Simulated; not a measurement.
# Single-point calculation of Ni3Sn4 (part 1 of 3)

Ni3Sn4 (C2/m, 7 atoms in the cell), computed with DFT, PBE, PAW, plane waves, scalar-relativistic.

The structure derives from an entry of the Crystallography Open Database. It belongs to a series of runs on one base structure; here: flat spiral with wave vector (1 0 0) of the cell. Figures and captions count atoms from 1; the log counts them from 0 in places.

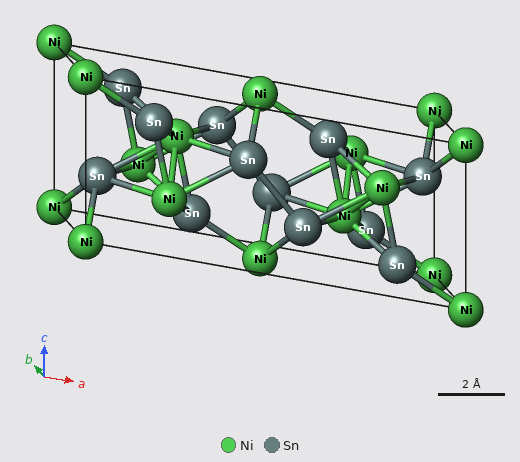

The structure as given in the input (ball-and-stick view of the cell 2 times as large as that of the calculation, set on its symmetry axes, seen slightly off an axis).

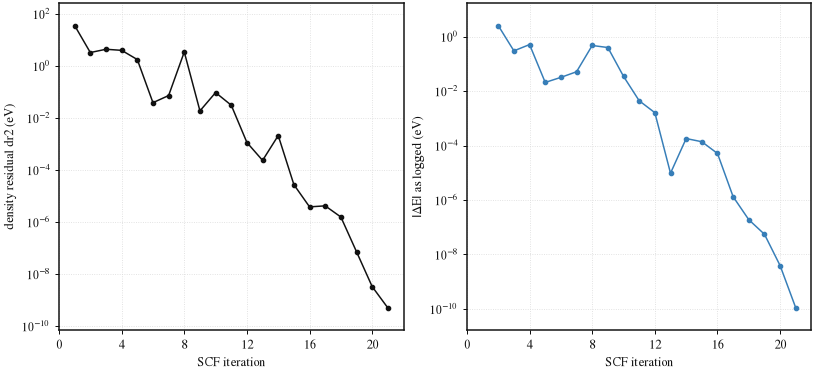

Convergence of the self-consistent field: density residual dr2 and size of the energy change against the SCF iteration. The residual falls unevenly and jumps up by a factor of two or more 3 times on the way down.

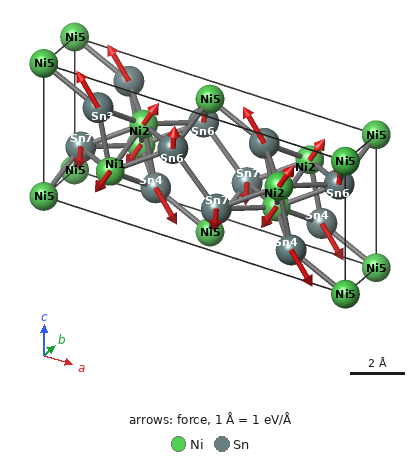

Forces on the atoms as red arrows (ball-and-stick view of the cell 2 times as large as that of the calculation, set on its symmetry axes, seen slightly off an axis; atoms are numbered from 1 in the order of the input). The largest act on Sn3, Sn4 (1.61 eV/Å); Ni1, Ni2 (1.06 eV/Å); Sn6, Sn7 (0.90 eV/Å). 

The input and output of the run follow.

**Input file**
```yaml
crystal:
  lattice:
    - [6.1115, -2.0305, 0.0]
    - [6.1115, 2.0305, 0.0]
    - [-1.23551, 0.0, 5.03771]
  atoms:
    - { symbol: Ni, position: [0.22, 0.22, 0.35], spin: 2.0, spin_axis: [2.0, 0.0, 0.0] }
    - { symbol: Ni, position: [0.78, 0.78, 0.65], spin: 2.001, spin_axis: [-1.859, -0.739, 0.0] }
    - { symbol: Sn, position: [0.18, 0.18, 0.8] }
    - { symbol: Sn, position: [0.82, 0.82, 0.2] }
    - { symbol: Ni, position: [0.0, 0.0, 0.0], spin: 2.0, spin_axis: [0.373, -1.965, 0.0] }
    - { symbol: Sn, position: [0.428, 0.428, 0.675] }
    - { symbol: Sn, position: [0.572, 0.572, 0.325] }
hamiltonian:
  xc: pbe
  pseudopotentials: { kind: paw }
  noncollinear_xc: multicollinear
basis:
  ecutwfc: 420
kpoints:
  mp_grid: { grid: [3, 3, 3] }
scf:
  occupations: { method: gaussian, width: 0.05 }
  lower_state_search: "off"
  max_iter: 150
output:
  forces: true
  stress: true
  write_density: true
  write_potential: true
  elf: true
  volumetric_format: npy
magnetization:
  noncollinear: true
```

Launch command:
```bash
dft run input.yaml --threads 4 --pin off --max-ram 9216MiB --backend cpu --events-out ev --progress --plain --runs-dir out
```

**What the program printed**
```
Engine: dft, x86_64-unknown-linux-gnu
Pseudopotentials: kind: paw
Pseudopotential: Ni, paw, valence charge 18, recommended cutoff 420 eV (normal), Ni.paw
Pseudopotential: Sn, paw, valence charge 14, recommended cutoff 420 eV (normal), Sn.paw
Functional definition: PBE
  parameter kappa = 0.804
  parameter beta = 0.06672455060314922
  exchange = pbe_x(kappa = kappa, mu = beta*pi^2/3)
  correlation = pbe_c(beta = beta)
Crystal: 7 atoms, lattice volume = 125.030 Å³
Basis set: ecut = 420 eV, 2451 PW (Γ), exchange–correlation on 90×90×72 points (8 copies of the dense FFT grid, shifted against one another)
Bands: 132, of which v1, the nominal top of the filled ones, is band 110 counted from 1 (109 counted from 0)
Symmetry: 2 space group operations + 2 with time reversal
Moments: of one size on atoms that these operations exchange, one fixing the others by the rotation that the starting moments gave each, and all in one plane where the starting moments lie in one or along one axis (crystal.symmetry.detect: false holds none)
k-points: 10 of 27 (time reversal used)
Non-local potential: Ni, projectors of the file, l = 0: 3, l = 1: 2, l = 2: 3, l = 3: 1
Non-local potential: Sn, projectors of the file, l = 0: 2, l = 1: 2, l = 2: 2, l = 3: 2
PAW form: soft (Blöchl's): semilocal exchange-correlation on the pseudo side does not see the compensation charge
PAW one-centre angular grid: Ni, 590 points (default); XC on 64 Gauss nodes
PAW one-centre angular grid: Sn, 590 points (default); XC on 64 Gauss nodes
Initial density: superposition of atomic densities (chi_scale 0.1, normalization cell)
Starting moments: Σ|m| = 6.001 μB on 3 of 7 sites
Initial wavefunctions: pseudopotential atomic-orbital guess
Functional: x = pbe(κ = 0.804, μ = 0.2195149727645171), c = pbe(β = 0.06672455060314922)
```

Cost: the run behind this (7 atoms in its input) took 40 s of wall time on 4 threads of Intel Xeon at 2.7 GHz, with a peak memory of 1.2 GiB. The host was shared, and the program was a development build.
